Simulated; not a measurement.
System: Ge, space group I4_1/amd (No. 141).

The given structure:
```
CELL_PARAMETERS angstrom
-2.57349 2.57349 1.40909
2.57349 -2.57349 1.40909
2.57349 2.57349 -1.40909
ATOMIC_POSITIONS crystal
Ge 0.25000 0.75000 0.50000
Ge 0.50000 0.50000 0.00000
```

How it was computed, with an electronic-structure code: deformation of a crystal at fixed volume, lengths along the axis scaled against those across it, fractional coordinates fixed, by plane-wave density functional theory with PAW datasets, free energies less that of the undisturbed cell, pressure positive in compression; scalar-relativistic. Level: r2SCAN, no spin polarisation.

- wave cutoff: 500 eV
- k mesh: 26×26×26
- occupations: Gaussian
- smearing width: 0.15 eV
- k shift: (0, 0, 0) (mesh steps)
- start: relaxed
- path: tetragonal
- axis direction: (0, 0, 1) (Cartesian unit vector)

Predict the energy change and pressure against relative axial ratio. The relative axial ratio takes the values 0.85, 0.92, 1.00, 1.10, 1.20.

The energy change is 105 meV/atom at relative axial ratio 0.85 and 49 meV/atom at 1.20; the lowest computed point is at relative axial ratio 1.00 (0 meV/atom), and no other minimum shows among the points. The pressure goes from 2.734 GPa at relative axial ratio 0.85 to 2.960 GPa at 1.20, not monotonically, with a low of 0.002 GPa at 1.00.

```json
{"axial ratio relative to the start": "0.85", "energy change (meV/atom)": "105", "pressure (GPa)": "2.734"}
{"axial ratio relative to the start": "0.92", "energy change (meV/atom)": "26", "pressure (GPa)": "0.529"}
{"axial ratio relative to the start": "1.00", "energy change (meV/atom)": "0", "pressure (GPa)": "0.002"}
{"axial ratio relative to the start": "1.10", "energy change (meV/atom)": "14", "pressure (GPa)": "0.968"}
{"axial ratio relative to the start": "1.20", "energy change (meV/atom)": "49", "pressure (GPa)": "2.960"}
```

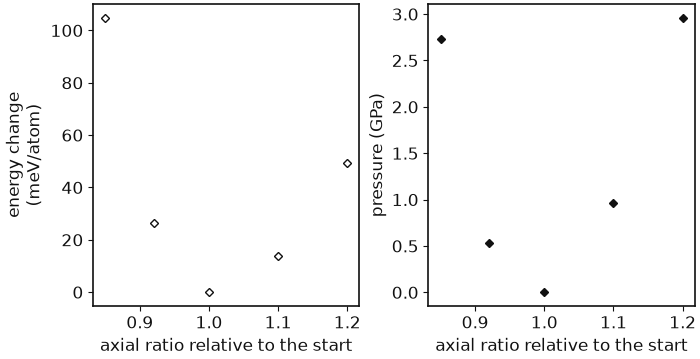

Caveats: the atomic fractions, and in a volume scan the shape, are frozen while scaling, which makes layered, chain and framework solids too stiff.

Time and hardware: 5 of the runs behind this (r2SCAN single point; inputs of 2 atoms) took 2.5 to 3.7 min of wall time each (median 2.7 min), on one thread of Intel Xeon at 2.5 GHz (Skylake/Cascade Lake). Launch command: `dft run input.yaml --threads 1 --pin off --max-ram 2560MiB --backend cpu --events-out ev --progress --plain --runs-dir out`. The hosts were shared, so the times are rough. The program was a development build.
